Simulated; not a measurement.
```
H
1.0
     3.53046    0.00000    0.00000
     0.00000    3.53046    0.00000
     0.00000    0.00000    4.39387
H
4
Direct
  0.00000 0.00000 0.91360
  0.50000 0.50000 0.41360
  0.00000 0.00000 0.08640
  0.50000 0.50000 0.58640
```

Space group I4/mmm; a cell that goes back to a database of computed crystals (as listed there, or changed since), not necessarily the ambient phase.

Level of theory: DFT, PBEsol, PAW with the program's default frozen-core files, scalar-relativistic; relaxation of atoms.

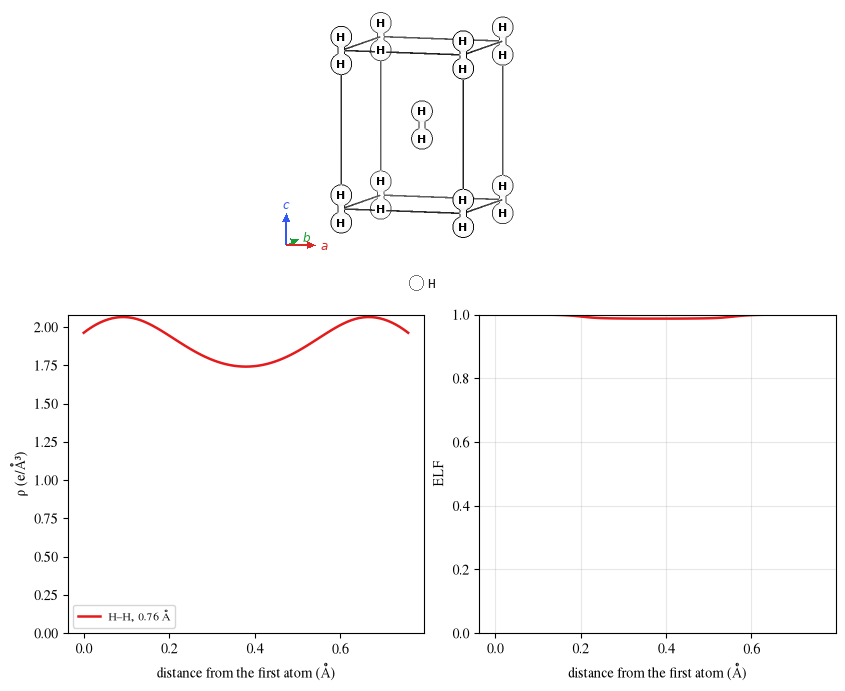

H. Valence pseudo-density and electron localisation function along straight lines between neighbouring atoms. Thin, pale parts lie inside the atomic spheres. The structure is drawn too.

Core electrons are frozen (PAW), and the valence fields are smoothed inside the atomic spheres.

Question: What can be read from the curves?

Answer: H–H (0.76 Å): ρ is about 1.7 e/Å³ halfway; the ELF is about 1 at the midpoint.

Time and hardware: the PBEsol relaxation behind this (2 atoms in its input) needed 2.3 s of wall time on one thread of Arm Neoverse V2, with a peak memory of 0.27 GiB. The host was shared, and the program was a development build.
